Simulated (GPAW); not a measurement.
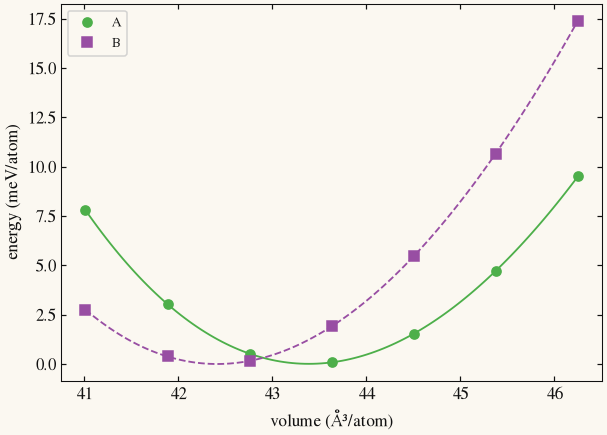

The figure compares two calculations of the energy against volume, each curve from its own zero. The first is for Ca, space group Fm-3m (No. 225).

The cell holds 1 atom.

Calculation (GPAW 26.7.0): PAW DFT in plane waves, on a grid or in atomic orbitals, no spin polarisation; energies at scaled volumes of the given cell, shape and fractions fixed, counted from the fit's minimum, third-order Birch-Murnaghan fit. Level: r2SCAN with D3(BJ).

- k mesh: 8×8×8
- occupations: Fermi–Dirac
- smearing width: 0.05 eV
- potentials: GPAW PAW data sets (gpaw data 1.2.1)
- wave cutoff: 600 eV
- program settings: basis pw

In the second, the level changes from r2SCAN with D3(BJ) to r2SCAN. The second calculation uses k mesh 8×8×8.

Which of A and B is the second calculation, and what did the change do?

Answer. A. The equilibrium volume rises from 42.41 to 43.39 Å³/atom (+2.3 %) and the bulk modulus falls from 18.2 to 17.7 GPa (−2.7 %).

For both, limits of the calculation: the fit and the printed pressures may not fully agree, or the minimum may lie near the end of the range.

V0 and the bulk modulus come from third-order Birch–Murnaghan fits.

Wall time of the runs: r2SCAN+D3(BJ) equation of state, 5.5 min; r2SCAN equation of state, 5.5 min. They ran on one thread of Arm Neoverse V1. The times give a sense of scale, and aren't a controlled comparison. The hosts were shared, so the times are rough.
